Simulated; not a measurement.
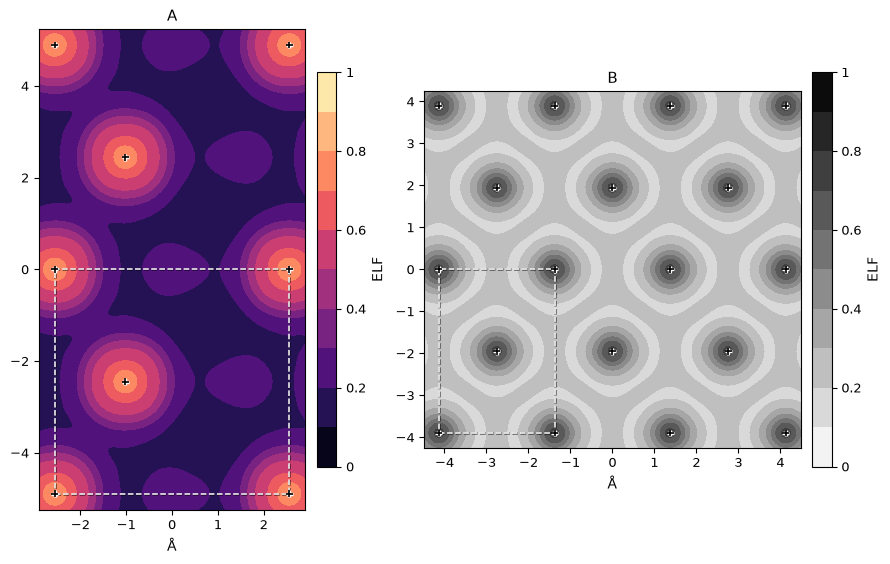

The ELF of 2 systems, each on a plane through atoms (crosses mark nuclei in the plane).

All numbers below come from an electronic-structure code, DFT PBEsol, scalar-relativistic, plane waves, PAW.

System 1: Au, the (100) plane of the conventional cell. Space group Cmcm; a structure from a database of computed crystals, not necessarily the ambient phase; changed on purpose from its base cell (atom 1 (Au) moved by (+0.000, +0.150) A along x and y); computed pressure about −5 GPa in this cell.

System 2: Ni, the (011) plane of the conventional cell. Space group Im-3m; a cell that goes back to a database of computed crystals (as listed there, or changed since), not necessarily the ambient phase; spin-polarised.

```
CELL_PARAMETERS angstrom
2.75508 0.00000 0.00000
0.00000 2.75508 0.00000
0.00000 0.00000 2.75508
ATOMIC_POSITIONS crystal
Ni 0.00000 0.00000 0.00000
Ni 0.50000 0.50000 0.50000
```

Question: Which map belongs to which system?

Answer: Panel A is system 1, Au: the plane holds Au. Au–Au (2.89 Å): the ELF is about 0.20 at the midpoint (no shared electron pair shows on this line). Panel B is system 2, Ni: the plane holds Ni. Ni–Ni (2.39 Å): the ELF is about 0.25 at the midpoint: no shared electron pair shows on this line.

Wall-clock times: PBEsol single point (2 atoms), 20 s on one thread of virtual AMD Turin (Zen 5); PBEsol cell relaxation, 31 s on one thread of Intel Xeon Platinum 8488C (Sapphire Rapids). Each time covers all that its run computed. The hosts were shared, and the program was a development build.
